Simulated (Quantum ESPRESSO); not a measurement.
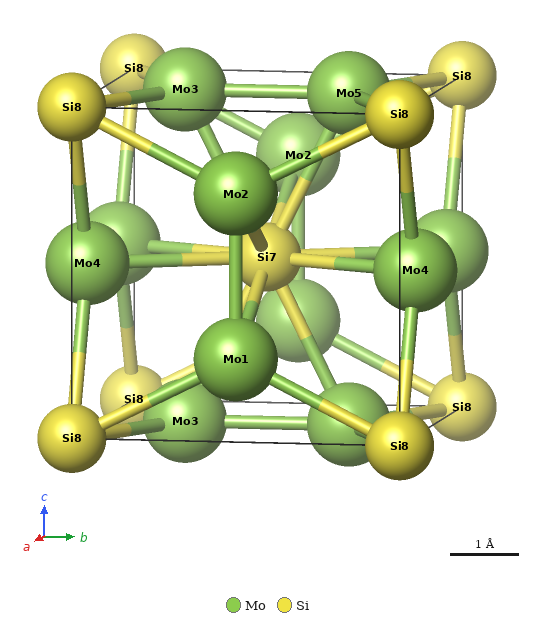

The input geometry (ball-and-stick view of the cell of the calculation, seen slightly off an axis; atoms are numbered from 1 in the order of the input). Near neighbours in the crystal (not all of them lie inside the picture): Mo has 2 Mo at 2.46 Å and 4 Si at 2.75 Å; Si has 12 Mo at 2.75 Å.

**Single-point calculation of Mo3Si (part 1 of 2)**

- system: Mo3Si (8 atoms in the cell)
- method: Kohn-Sham DFT of a periodic cell, LDA, GBRV 1.5 LDA, no spin polarisation (Quantum ESPRESSO 7.5)

The structure derives from an entry of the Crystallography Open Database. The volume is scaled by 1.02.

The program's output
```
This program is part of the open-source Quantum ESPRESSO suite
     for quantum simulation of materials; please cite
         "P. Giannozzi et al., J. Phys.:Condens. Matter 21 395502 (2009);
         "P. Giannozzi et al., J. Phys.:Condens. Matter 29 465901 (2017);
         "P. Giannozzi et al., J. Chem. Phys. 152 154105 (2020);
          URL
     in publications or presentations arising from this work. More details at

     Message from routine setup:
     using ibrav=0 with symmetry is DISCOURAGED, use correct ibrav instead

     K-points division:     npool     =       2
     Subspace diagonalization in iterative solution of the eigenvalue problem:
     a serial algorithm will be used

     G-vector sticks info
     --------------------
     sticks:   dense  smooth     PW     G-vecs:    dense   smooth      PW
     Sum        2477    1237    365                92589    32795    5257

     Using Slab Decomposition

     bravais-lattice index     =            0
     lattice parameter (alat)  =       9.3001  a.u.
     unit-cell volume          =     804.3719 (a.u.)^3
     number of atoms/cell      =            8
     number of atomic types    =            2
     number of electrons       =        92.00
     number of Kohn-Sham states=           60
     kinetic-energy cutoff     =      45.0000  Ry
     charge density cutoff     =     360.0000  Ry
     scf convergence threshold =      1.6E-09
     mixing beta               =       0.5000
     number of iterations used =            8  plain     mixing
     Exchange-correlation= SLA  PZ   NOGX NOGC
                           (   1   1   0   0   0   0   0)

     celldm(1)=   9.300057  celldm(2)=   0.000000  celldm(3)=   0.000000
     celldm(4)=   0.000000  celldm(5)=   0.000000  celldm(6)=   0.000000

     crystal axes: (cart. coord. in units of alat)
               a(1) = (   1.000000   0.000000   0.000000 )
               a(2) = (   0.000000   1.000000   0.000000 )
               a(3) = (   0.000000   0.000000   1.000000 )

     reciprocal axes: (cart. coord. in units 2 pi/alat)
               b(1) = (  1.000000  0.000000  0.000000 )
               b(2) = (  0.000000  1.000000  0.000000 )
               b(3) = (  0.000000  0.000000  1.000000 )

     PseudoPot. # 1 for Mo read from file:
     mo_lda_v1.uspp.F.UPF
     Pseudo is Ultrasoft + core correction, Zval = 14.0
     Generated by new atomic code, or converted to UPF format
     Using radial grid of  889 points,  6 beta functions with:
                l(1) =   0
                l(2) =   0
                l(3) =   1
                l(4) =   1
                l(5) =   2
                l(6) =   2
     Q(r) pseudized with  6 coefficients,  rinner =    1.000   1.000   1.000
                                                       1.000   1.000

     PseudoPot. # 2 for Si read from file:
     si_lda_v1.uspp.F.UPF
     Pseudo is Ultrasoft + core correction, Zval =  4.0
     Generated by new atomic code, or converted to UPF format
     Using radial grid of  899 points,  6 beta functions with:
                l(1) =   0
                l(2) =   0
                l(3) =   1
                l(4) =   1
                l(5) =   2
                l(6) =   2
     Q(r) pseudized with  8 coefficients,  rinner =    0.900   0.900   0.900
                                                       0.900   0.900

     atomic species   valence    mass     pseudopotential
     Mo               14.00    95.95000     Mo( 1.00)
     Si                4.00    28.08500     Si( 1.00)

     48 Sym. Ops., with inversion, found (24 have fractional translation)

   Cartesian axes

     site n.     atom                  positions (alat units)
         1        Mo     tau(   1) = (   0.0000000   0.5000000   0.2500000  )
         2        Mo     tau(   2) = (   0.0000000   0.5000000   0.7500000  )
         3        Mo     tau(   3) = (   0.5000000   0.2500000   0.0000000  )
         4        Mo     tau(   4) = (   0.7500000   0.0000000   0.5000000  )
         5        Mo     tau(   5) = (   0.5000000   0.7500000   0.0000000  )
         6        Mo     tau(   6) = (   0.2500000   0.0000000   0.5000000  )
         7        Si     tau(   7) = (   0.5000000   0.5000000   0.5000000  )
         8        Si     tau(   8) = (   0.0000000   0.0000000   0.0000000  )

     number of k points=    20  Fermi-Dirac smearing, width (Ry)=  0.0037
                       cart. coord. in units 2pi/alat
        k(    1) = (   0.0000000   0.0000000   0.0000000), wk =   0.0092593
        k(    2) = (   0.0000000   0.0000000   0.1666667), wk =   0.0555556
        k(    3) = (   0.0000000   0.0000000   0.3333333), wk =   0.0555556
        k(    4) = (   0.0000000   0.0000000  -0.5000000), wk =   0.0277778
        k(    5) = (   0.0000000   0.1666667   0.1666667), wk =   0.1111111
        k(    6) = (   0.0000000   0.1666667   0.3333333), wk =   0.2222222
        k(    7) = (   0.0000000   0.1666667  -0.5000000), wk =   0.1111111
        k(    8) = (   0.0000000   0.3333333   0.3333333), wk =   0.1111111
        k(    9) = (   0.0000000   0.3333333  -0.5000000), wk =   0.1111111
        k(   10) = (   0.0000000  -0.5000000  -0.5000000), wk =   0.0277778
        k(   11) = (   0.1666667   0.1666667   0.1666667), wk =   0.0740741
        k(   12) = (   0.1666667   0.1666667   0.3333333), wk =   0.2222222
        k(   13) = (   0.1666667   0.1666667  -0.5000000), wk =   0.1111111
        k(   14) = (   0.1666667   0.3333333   0.3333333), wk =   0.2222222
        k(   15) = (   0.1666667   0.3333333  -0.5000000), wk =   0.2222222
        k(   16) = (   0.1666667  -0.5000000  -0.5000000), wk =   0.0555556
        k(   17) = (   0.3333333   0.3333333   0.3333333), wk =   0.0740741
        k(   18) = (   0.3333333   0.3333333  -0.5000000), wk =   0.1111111
        k(   19) = (   0.3333333  -0.5000000  -0.5000000), wk =   0.0555556
        k(   20) = (  -0.5000000  -0.5000000  -0.5000000), wk =   0.0092593

     Dense  grid:    92589 G-vectors     FFT dimensions: (  60,  60,  60)

     Smooth grid:    32795 G-vectors     FFT dimensions: (  40,  40,  40)

     Initial potential from superposition of free atoms

     starting charge      91.9937, renormalised to      92.0000

     negative rho (up, down):  7.720E-05 0.000E+00
     Starting wfcs are   86 randomized atomic wfcs

     Self-consistent Calculation

     iteration #  1     ecut=    45.00 Ry     beta= 0.50
     Davidson diagonalization with overlap
     ethr =  1.00E-02,  avg # of iterations =  2.0

     Threshold (ethr) on eigenvalues was too large:
     Diagonalizing with lowered threshold

     Davidson diagonalization with overlap
     ethr =  2.08E-04,  avg # of iterations =  2.2

     negative rho (up, down):  1.321E-04 0.000E+00

     total energy              =    -856.42979516 Ry
     estimated scf accuracy    <       0.20298670 Ry

     iteration #  2     ecut=    45.00 Ry     beta= 0.50
     Davidson diagonalization with overlap
     ethr =  2.21E-04,  avg # of iterations =  2.0

     negative rho (up, down):  1.513E-04 0.000E+00

     total energy              =    -856.44690079 Ry
     estimated scf accuracy    <       0.01290666 Ry

     iteration #  3     ecut=    45.00 Ry     beta= 0.50
     Davidson diagonalization with overlap
     ethr =  1.40E-05,  avg # of iterations =  3.0

     negative rho (up, down):  1.245E-04 0.000E+00

     total energy              =    -856.44953338 Ry
     estimated scf accuracy    <       0.00081035 Ry

     iteration #  4     ecut=    45.00 Ry     beta= 0.50
     Davidson diagonalization with overlap
     ethr =  8.81E-07,  avg # of iterations =  5.8

     negative rho (up, down):  1.148E-04 0.000E+00

     total energy              =    -856.44969457 Ry
     estimated scf accuracy    <       0.00011053 Ry

     iteration #  5     ecut=    45.00 Ry     beta= 0.50
     Davidson diagonalization with overlap
     ethr =  1.20E-07,  avg # of iterations =  2.1

     negative rho (up, down):  1.078E-04 0.000E+00

     total energy              =    -856.44970715 Ry
     estimated scf accuracy    <       0.00000652 Ry

     iteration #  6     ecut=    45.00 Ry     beta= 0.50
     Davidson diagonalization with overlap
     ethr =  7.09E-09,  avg # of iterations =  3.7

     negative rho (up, down):  1.021E-04 0.000E+00

     total energy              =    -856.44970924 Ry
     estimated scf accuracy    <       0.00000124 Ry

     iteration #  7     ecut=    45.00 Ry     beta= 0.50
     Davidson diagonalization with overlap
     ethr =  1.35E-09,  avg # of iterations =  2.5

     negative rho (up, down):  1.019E-04 0.000E+00

     total energy              =    -856.44970952 Ry
     estimated scf accuracy    <       0.00000003 Ry

     iteration #  8     ecut=    45.00 Ry     beta= 0.50
     Davidson diagonalization with overlap
     ethr =  2.81E-11,  avg # of iterations =  4.3

     negative rho (up, down):  1.017E-04 0.000E+00

     total energy              =    -856.44970953 Ry
     estimated scf accuracy    <          3.8E-09 Ry

     iteration #  9     ecut=    45.00 Ry     beta= 0.50
     Davidson diagonalization with overlap
     ethr =  4.18E-12,  avg # of iterations =  3.9

     negative rho (up, down):  1.016E-04 0.000E+00

     End of self-consistent calculation

          k = 0.0000 0.0000 0.0000 (  4067 PWs)   bands (ev):

   -41.9087 -41.8019 -41.8019 -41.4915 -41.4915 -41.4915 -17.1301 -17.1301
   -16.9378 -16.1885 -16.1885 -16.1885 -15.7184 -15.7184 -15.7184 -15.6930
   -15.6930 -15.6930 -15.5715 -15.5715 -15.5715 -14.8445 -14.8445 -14.8445
     8.8166  10.4183  13.9835  13.9835  13.9835  14.4210  14.4210  14.4210
    14.6691  14.6691  15.1376  16.2704  16.2704  16.2704  16.3235  17.1192
    17.1192  17.1192  17.6958  17.6958  20.4334  20.4334  20.4334  21.0752
    21.5223  21.5223  21.7994  21.7994  21.7994  21.8765  21.8765  21.8765
    21.8875  21.8875  22.9130  23.8944

          k = 0.0000 0.0000 0.1667 (  4064 PWs)   bands (ev):

   -41.8973 -41.8073 -41.7862 -41.5149 -41.4915 -41.4915 -17.1252 -17.0713
   -16.8745 -16.1843 -16.1843 -16.1504 -15.7627 -15.7627 -15.7239 -15.7087
   -15.6416 -15.6416 -15.5830 -15.5830 -15.5814 -15.0078 -14.8448 -14.8448
     8.9920  10.3594  13.9137  14.0680  14.0680  14.2997  14.5260  14.5260
    14.5532  15.1488  15.3598  15.8575  16.1044  16.1044  16.3996  17.1032
    17.2883  17.2883  17.7846  17.8392  20.0166  20.2773  20.2773  21.1378
    21.2713  21.3018  21.5483  21.5483  21.6984  21.7584  21.7584  21.9416
    22.0405  22.1053  22.5055  23.6045

          k = 0.0000 0.0000 0.3333 (  4096 PWs)   bands (ev):

   -41.8717 -41.8225 -41.7370 -41.5777 -41.4915 -41.4915 -17.1104 -17.0613
   -16.5373 -16.1766 -16.1766 -16.0517 -15.8095 -15.7929 -15.7929 -15.6821
   -15.6166 -15.6166 -15.6086 -15.5859 -15.5859 -15.4405 -14.8456 -14.8456
     9.4405  10.2132  13.3724  13.8683  14.2722  14.2722  14.6800  14.6800
    15.2645  15.3915  15.5602  16.1003  16.1003  16.3812  16.6002  17.0249
    17.1946  17.1946  17.8065  17.8656  19.0127  20.1043  20.1043  20.7712
    20.9068  21.0305  21.0529  21.0529  21.1614  21.7331  21.7331  21.8630
    22.2316  22.3217  23.0740  23.0742

          k = 0.0000 0.0000-0.5000 (  4116 PWs)   bands (ev):

   -41.8450 -41.8450 -41.6603 -41.6603 -41.4915 -41.4915 -17.0868 -17.0868
   -16.1733 -16.1733 -16.0118 -16.0118 -15.9210 -15.9210 -15.7999 -15.7999
   -15.6455 -15.6455 -15.6294 -15.6294 -15.5697 -15.5697 -14.8460 -14.8460
     9.9239   9.9239  13.3111  13.3111  14.4212  14.4212  14.6735  14.6735
    15.4244  15.4244  16.5345  16.5345  16.6468  16.6468  16.6669  16.6669
    16.8434  16.8434  17.5402  17.5402  19.4498  19.4498  20.1359  20.1359
    20.6919  20.6919  20.7864  20.7864  21.3797  21.3797  21.8983  21.8983
    22.3447  22.3447  22.6886  22.6886

          k = 0.0000 0.1667 0.1667 (  4078 PWs)   bands (ev):

   -41.8856 -41.8012 -41.7821 -41.5172 -41.5127 -41.4915 -17.0997 -16.9959
   -16.8487 -16.1759 -16.1501 -16.1445 -15.8037 -15.7958 -15.6981 -15.6896
   -15.6477 -15.6210 -15.6145 -15.5953 -15.5654 -15.0146 -15.0008 -14.8452
     9.1592  10.3325  13.8630  14.0612  14.1576  14.1851  14.6441  14.6622
    14.6966  15.3740  15.5182  15.7441  15.9608  15.9715  16.4694  17.1645
    17.2820  17.3355  17.8454  17.9257  19.6206  20.0433  20.2685  20.7882
    21.1515  21.2359  21.2786  21.4692  21.5732  21.6288  21.7880  22.0333
    22.0404  22.1884  22.2598  23.3020

          k = 0.0000 0.1667 0.3333 (  4108 PWs)   bands (ev):
```

Timing: the LDA single point behind this (8 atoms in its input) took 46 s on 2 MPI ranks of Intel Xeon Platinum 8488C (Sapphire Rapids). Command: `OMP_NUM_THREADS=1 mpirun -n 2 pw.x -nk 2 -in pw.in > pw.out`. The host was shared with other jobs.
